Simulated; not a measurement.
System: CSO, space group Cm (No. 8), 3 atoms in the primitive cell.

```xyz
3
Lattice="2.6007 -3.6279 0.0000 2.6007 3.6279 0.0000 -0.9310 0.0000 4.1416" Properties=species:S:1:pos:R:3 pbc="T T T"
S     0.6916    0.0000    4.1354
O     3.6703    0.0000    1.8075
C     2.7876    0.0000    1.0286
```

Level of theory: r2SCAN, all-electron LAPW, no spin polarisation, no spin-orbit coupling, 7×7×7 k mesh.

Predict the main features of the density of states.

There is a gap; over the k points computed it is 5.35 eV (indirect; the smallest direct gap on the k mesh is 5.45 eV). Within the window shown, the tallest peak of the filled states lies 4.4 eV under the valence-band top, at about 8.1 states per eV and cell.

LDA, GGA and most meta-GGA functionals understate gaps. The cell comes from a database of computed structures, and whether it is the stable form of this composition wasn't checked.

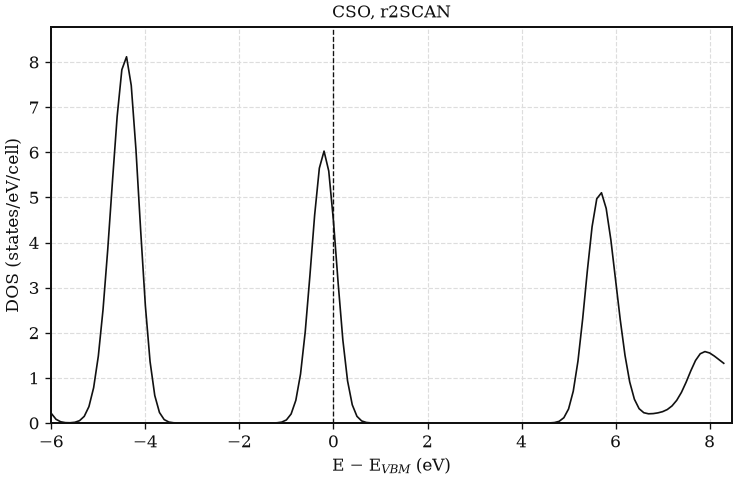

Density of states. Energies are counted from the top of the valence band. The DOS curve is built from the levels of the k mesh with Gaussians 0.55 eV wide, which also blur the band edges; ripples of that width can come from the mesh.

A run of the r2SCAN band structure behind this (3 atoms in its input) took 2.8 min of wall time on 2 threads of Arm Neoverse V2. Command: `dft run input.yaml --threads 2 --pin off --max-ram 8192MiB --backend cpu --events-out ev --progress --plain --runs-dir out`. The host was shared with other jobs. The program was a development build.
